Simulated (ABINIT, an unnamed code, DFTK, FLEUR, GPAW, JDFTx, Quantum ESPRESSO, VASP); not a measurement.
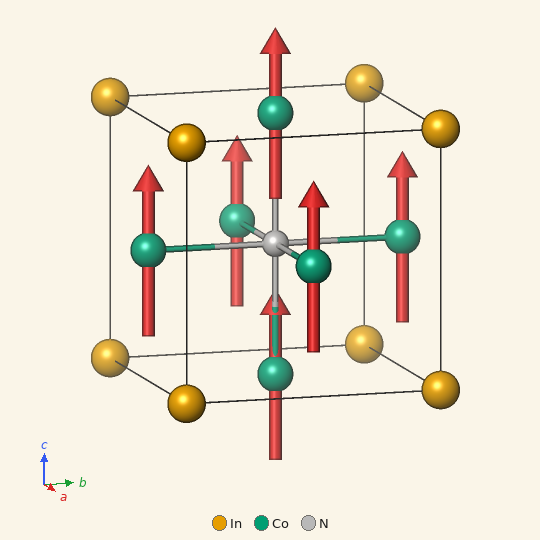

InCo₃N, cubic antiperovskite, space group Pm-3m (No. 221), a = 3.827 Å, b = 3.827 Å, c = 3.827 Å, α = 90.00°, β = 90.00°, γ = 90.00°. The run's cell of 5 atoms, with the site moments from VASP (PBE potentials, release 64 In_d, Co, N) as arrows (above 0.25 μB; red up, blue down). The cell is a structure listed in the Materials Project. It needn't be the stable form of this composition.

One fixed geometry in eight programs or potential sets. Alike in all runs: functional PBE; k mesh 7 × 7 × 7 on the run's cell of 5 atoms; occupations fermi-dirac, width 0.05 eV; collinear spin, ferromagnetic start; no spin-orbit coupling. All runs are metallic. A dash marks a pressure that wasn't computed or isn't reliable.

```tsv
program	pressure (GPa)	net moment (μB per cell of 5)
VASP (PBE potentials, release 64 In_d, Co, N)	3.3	2.78
DFTK (PseudoDojo 0.4.1 standard)	3.7	2.85
unnamed-code LAPW (all-electron)	3.4	2.81
JDFTx (PseudoDojo 0.5 standard)	3.7	2.85
Quantum ESPRESSO (SSSP 1.3 efficiency)	3.1	2.78
GPAW (PAW data 1.2.1)	?	?
ABINIT (JTH PAW PBE v2.0)	3.3	2.79
FLEUR (all-electron)	-	2.80
```

Question: Estimate the row of GPAW (PAW data 1.2.1).

Answer: A pressure of 4.1 GPa and a moment of 2.80 μB. The other rows span 3.1 to 3.7 GPa and 2.78 to 2.85 μB.

Question: Is this cell larger or smaller than the equilibrium cell of this functional?

Answer: Smaller: all pressures given are positive (3.1 to 4.1 GPa), so its volume would grow.

Plane-wave pressures hold the error of each finite cutoff. Each run keeps the magnetic state that it reached from a ferromagnetic start.

How long it took:

|  | VASP | DFTK | unnamed code | JDFTx | Quantum ESPRESSO | GPAW | ABINIT | FLEUR |
| --- | --- | --- | --- | --- | --- | --- | --- | --- |
| wall time | - | - | 110 s | - | - | - | - | - |
| run on | 1 core | 1 thread | 4 threads | 1 thread | 2 cores (one MPI rank each) | 1 thread | 1 thread | 1 thread |
| processor | Intel Xeon Platinum 8559C (Emerald Rapids) | Intel Xeon 6975P-C (Granite Rapids) | Intel Xeon at 2.5 GHz (Skylake/Cascade Lake) | Arm Neoverse V2 | Arm Neoverse V1 | AMD EPYC 9R45 (Zen 5) | Arm Neoverse V1 | Arm Neoverse V1 |
| launch command | `mpirun -np 1 vasp_std > vasp.out` | `julia --threads=1 run.jl` | `dft run input.yaml --threads 4 --pin off --max-ram 14336MiB --backend cpu --events-out ev --progress --plain --runs-dir out` | `jdftx -c 1 -i InCo3N.in -o InCo3N.out` | several commands | `OMP_NUM_THREADS=1 python run.py` | `abinit run.abi > log 2>&1` | `inpgen -f crystal.txt -profile fastHighL; fleur_MPI` |

Each time is that of a single run on a host shared with other jobs, which can slow it. A time includes anything else that the run computed. The unnamed code was a development build. The version of Quantum ESPRESSO was 7.5.
